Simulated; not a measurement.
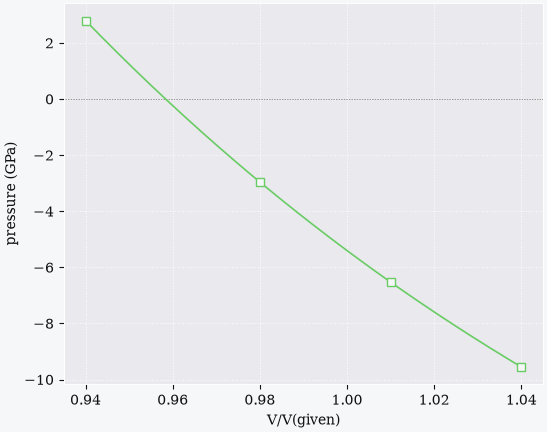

The figure shows the pressure against V/V(given) for TaS₂, space group R3m (No. 160).

Cell as given: a = 6.615 Å, b = 6.615 Å, c = 6.615 Å, α = 29.22°, β = 29.22°, γ = 29.22°; 3 atoms.

Calculation: periodic Kohn-Sham DFT of a crystal at fixed atoms, scaled to the stated factor times the given cell; pressure positive in compression. Level: LDA.

- method: frozen-core PAW
- relativity: scalar
- k mesh: 13×13×13
- occupations: Fermi–Dirac
- smearing width: 0.03 eV
- wave cutoff: 420 eV
- PAW set: soft_2

V(given) is 20.35 Å³/atom.

The numbers behind the figure:

```json
{"V/V(given)": "0.94", "pressure (GPa)": "2.8"}
{"V/V(given)": "0.98", "pressure (GPa)": "-3.0"}
{"V/V(given)": "1.01", "pressure (GPa)": "-6.5"}
{"V/V(given)": "1.04", "pressure (GPa)": "-9.6"}
```

Keep in mind: PAW files made with PBE; field gradient without spin-orbit coupling on heavy atoms; no gap: field gradients move with the k mesh; no spin-orbit coupling on heavy atoms; the atomic fractions, and in a volume scan the shape, are frozen while scaling, which makes layered, chain and framework solids too stiff.

Run times: 4 timed runs behind this (inputs of 3 atoms) took 21 to 28 s of wall time each, on one thread of Arm Neoverse V1. Launch command: `dft run input.yaml --threads 1 --pin off --max-ram 6144MiB --backend cpu --events-out ev --progress --plain --runs-dir out`. The hosts were shared with other jobs. The program was a development build.
